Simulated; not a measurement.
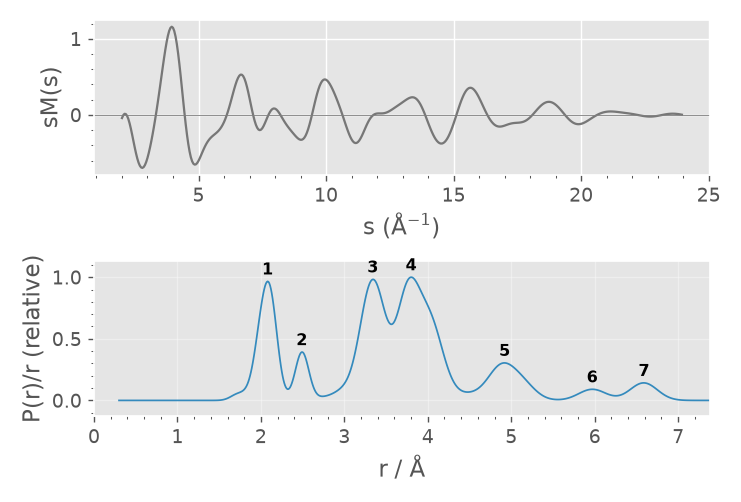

Simulated gas electron diffraction: reduced molecular intensity sM(s) from the Debye equation in the first Born approximation (top) and the radial distribution curve (bottom) of BAs. Each pair of atoms contributes with weight ZᵢZⱼ/r; damping constant 0.002 Å²; vibrational amplitudes assumed, not computed: 0.05 Å for bonds, 0.078 Å for bonds to H, 0.06 + 0.015 r up to 0.15 Å for other pairs. The geometry is the end point of an optimisation (DFT PBE, scalar-relativistic, plane waves, PAW); it may be a saddle point or a higher isomer.

**Which pairs of atoms lie under the numbered peaks? Mark bonded pairs by – and others by ···.**

Peak 1, 2.08 Å: As–B 1.97–2.16 Å (×18), not resolved
Peak 2, 2.49 Å: B···B 2.43–2.70 Å (×4), As–As 2.49 Å, not resolved
Peak 3, 3.34 Å: As···B 3.18–3.43 Å (×15), As···As 3.28–3.43 Å (×4), not resolved
Peak 4, 3.80 Å: As···As 3.72–4.09 Å (×10), not resolved
Peak 5, 4.92 Å: As···B 4.74–5.21 Å (×7), As···As 4.89–5.11 Å (×3), not resolved
Peak 6, 5.97 Å: As···B 5.93 Å, As···As 5.98 Å
Peak 7, 6.59 Å: As···As 6.59 Å (×2)

Cost: the PBE relaxation behind this (14 atoms in its input) needed 7.5 min (wall time) on 4 threads of Arm Neoverse V1, with a peak memory of 2.6 GiB. Launch command: `dft run input.yaml --threads 4 --pin off --max-ram 11264MiB --backend cpu --events-out ev --progress --plain --runs-dir out`. The host was shared, and the program was a development build.
